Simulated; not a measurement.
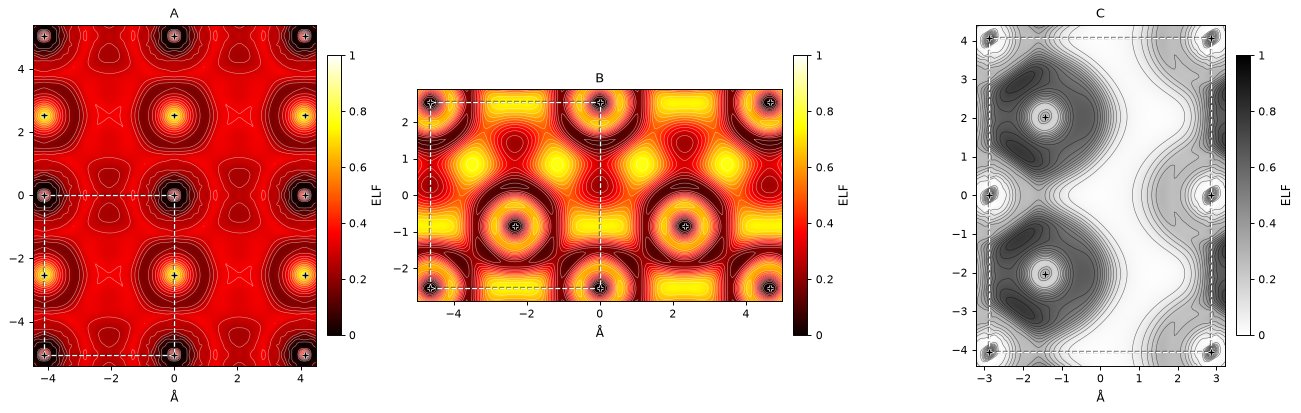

The ELF of 3 systems, each on a plane through atoms (crosses mark nuclei in the plane).

Theory: DFT PBE, scalar-relativistic, plane waves, PAW.

System 1: GaAs, the (110) plane of the conventional cell. Space group F-43m.

System 2: GaNi, the (100) plane of the calculation cell. Space group Pm-3m; a cell that goes back to a database of computed crystals (as listed there, or changed since), not necessarily the ambient phase; computed without spin polarisation.

System 3: Ti, the (110) plane of the conventional cell. Space group P6₃/mmc; a cell that goes back to a database of computed crystals (as listed there, or changed since), not necessarily the ambient phase; computed without spin polarisation.

```
CELL_PARAMETERS angstrom
2.93905 0.00000 0.00000
-1.46953 2.54529 0.00000
0.00000 0.00000 4.64936
ATOMIC_POSITIONS crystal
Ti 0.33333 0.66667 0.25000
Ti 0.66667 0.33333 0.75000
```

**Which map belongs to which system?**

Panel A is system 2, GaNi: the plane holds Ga and Ni. Ga–Ni (2.53 Å): the ELF is about 0.30 at the midpoint. Panel B is system 3, Ti: the plane holds Ti. Ti–Ti (2.88 Å): the ELF is about 0.20 at the midpoint: no shared electron pair shows on this line. Panel C is system 1, GaAs: the plane holds Ga and As. Ga–As (2.49 Å): the ELF peaks at about 0.80 between the atoms, as expected for a covalent bond.

Timing: 3 timed runs behind this (PBE cell relaxation; inputs of 2 to 6 atoms) took 2.8 to 68 s of wall time each, on 1 to 8 threads of Arm Neoverse V2 or Intel Xeon 6975P-C (Granite Rapids). Launch command of the longest: `dft run input.yaml --threads 1 --pin off --max-ram 2560MiB --backend cpu --events-out ev --progress --plain --runs-dir out`. The hosts were shared, so the times are rough. The program was a development build.
